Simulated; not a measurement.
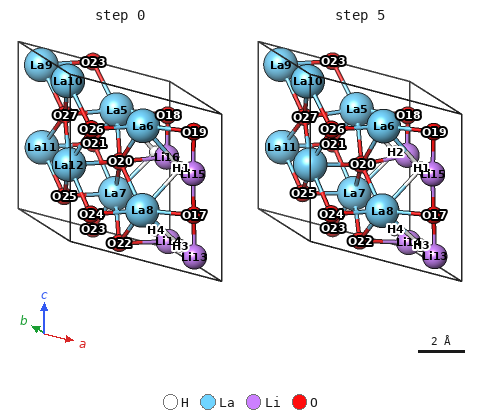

The structure of a defect cell of composition Li$_{4}$La$_{8}$H$_{4}$O$_{11}$ (cell charge +2) before (left) and after (right) a relaxation, at one scale.

The picture is a ball-and-stick view of the cell of the calculation (origin shifted), seen slightly off an axis.

Atoms near the defect were shaken at random by about 0.05 Å in each direction, so part of the fall in energy undoes that.

Method: DFT PBEsol, scalar-relativistic, plane waves, PAW.

Input
```yaml
crystal:
  lattice:
    - [1.7675757094, 1.8695458635, 6.3910379092]
    - [-7.0703028376, 0.0, 0.0]
    - [0.0, -7.4781834541, 0.0]
  atoms:
    - { symbol: H, position: [-0.0004455628, 0.2586825758, 0.4810004145] }
    - { symbol: H, position: [0.0030442589, 0.7425779646, 0.4818920018] }
    - { symbol: H, position: [-0.0043338835, 0.2576811941, 0.0164148151] }
    - { symbol: H, position: [-0.0006263283, 0.7417028818, 0.0172549161] }
    - { symbol: La, position: [0.7221216729, 0.6807573377, 0.6808224064] }
    - { symbol: La, position: [0.7261225674, 0.1816647064, 0.6833536839] }
    - { symbol: La, position: [0.7158870272, 0.6875744257, 0.1785391564] }
    - { symbol: La, position: [0.7187097809, 0.1728352146, 0.1774074933] }
    - { symbol: La, position: [0.2726678785, 0.8185717362, 0.81493799] }
    - { symbol: La, position: [0.2767254748, 0.3196099062, 0.8175289215] }
    - { symbol: La, position: [0.2800748765, 0.8273718809, 0.3209163887] }
    - { symbol: La, position: [0.2829634116, 0.3127596641, 0.3197776041] }
    - { symbol: Li, position: [0.004483494, 0.0011462685, 0.0011209978] }
    - { symbol: Li, position: [0.0021211779, 0.5016443923, -0.005624188], spin: 1.0 }
    - { symbol: Li, position: [-0.0052317533, -0.000686827, 0.4973149148] }
    - { symbol: Li, position: [-0.0085224661, 0.4997288079, 0.4970021689], spin: 1.0 }
    - { symbol: O, position: [-0.0006310512, 0.0001269268, 0.2491529115] }
    - { symbol: O, position: [-0.0005289922, 0.5001241199, 0.7491791186] }
    - { symbol: O, position: [-0.0005432025, 0.000195714, 0.7491792138] }
    - { symbol: O, position: [0.6552743184, 0.4176245447, 0.4068903892] }
    - { symbol: O, position: [0.6505946642, 0.9112015515, 0.4174165949] }
    - { symbol: O, position: [0.648613599, 0.4126964419, 0.9173814354] }
    - { symbol: O, position: [0.6454898343, 0.9110264442, 0.9054659003] }
    - { symbol: O, position: [0.3481659025, 0.0891212466, 0.0809962525] }
    - { symbol: O, position: [0.3436088022, 0.5826000635, 0.0914513566] }
    - { symbol: O, position: [0.3532370901, 0.0892246788, 0.592737554] }
    - { symbol: O, position: [0.3502932181, 0.5876668537, 0.5809021777] }
  host:
    lattice:
      - [-1.7675757094, 1.8695458635, 6.3910379092]
      - [1.7675757094, -1.8695458635, 6.3910379092]
      - [1.7675757094, 1.8695458635, -6.3910379092]
    atoms:
      - { symbol: H, position: [0.0, 0.5, 0.5] }
      - { symbol: La, position: [0.3635853593, 0.3635853593, 0.0] }
      - { symbol: La, position: [0.6364146407, 0.6364146407, 0.0] }
      - { symbol: Li, position: [0.0, 0.0, 0.0] }
      - { symbol: O, position: [0.5, 0.0, 0.5] }
      - { symbol: O, position: [0.8238554293, 0.8238554293, 0.0] }
      - { symbol: O, position: [0.1761445707, 0.1761445707, 0.0] }
total_charge: 2
basis:
  ecutwfc: 420
  xc_grid: 2
kpoints:
  mp_grid: { grid: [2, 2, 2], shift: [0.5, 0.5, 0.5] }
hamiltonian:
  xc: pbesol
scf:
  occupations: { method: gaussian, width: 0.02 }
  lower_state_search: "off"
output:
  forces: true
  stress: false
  eigenvalues: true
  populations: true
  charged_corrections:
    defect_position: [0.0, 0.5, 0.25]
    epsilon: [[34.4715, 0.0, 0.0], [0.0, 26.5987, 0.0], [0.0, 0.0, 34.3477]]
magnetization:
  spin_polarized: true
relax:
  adjacent_minimum: "off"
  f_tol: 0.03
  max_steps: 40
```

Launched with:
```bash
dft run input.yaml --threads 8 --pin off --max-ram 14336MiB --backend cpu --events-out ev --progress --plain --runs-dir out
```

Question: What changed between the two?

Answer: The largest moves, 0.15 Å, are those of O20 and O25. O20 goes along [1 −1 −2]. Largest moves by element: O 0.15 Å, Li 0.09 Å, H 0.05 Å, La 0.05 Å. The cell doesn't change. Some distances before and after: La10–O25 2.629 → 2.786 Å, La11–O25 2.632 → 2.503 Å, La6–O22 2.640 → 2.751 Å, La7–Li16 3.143 → 3.251 Å. Bond angles that change, for instance: O20–Li16–O27 177.7° → 167.1°, O22–Li14–O25 175.5° → 167.0°, La12–O20–Li16 176.7° → 169.0°. The energy falls by 0.358 eV per cell of the calculation in 4 accepted moves (5 points after the start). The largest force component goes from 1.1 to 0.013 eV/Å. The line search rejected the trial step at point 1 of the run, counted from 0. The program noted that the starting moments weren't kept.

Limits of the set-up: the periodic images lie only 6.9 Å apart, so the values are limited by the cell's size; the cell is charged, on a uniform background, and energies carry no finite-size correction.

Run time: the PBEsol relaxation behind this (27 atoms in its input) took 58 s of wall time on 8 threads of Arm Neoverse V1, with a peak memory of 1.7 GiB. The machine was shared, and the program was a development build.
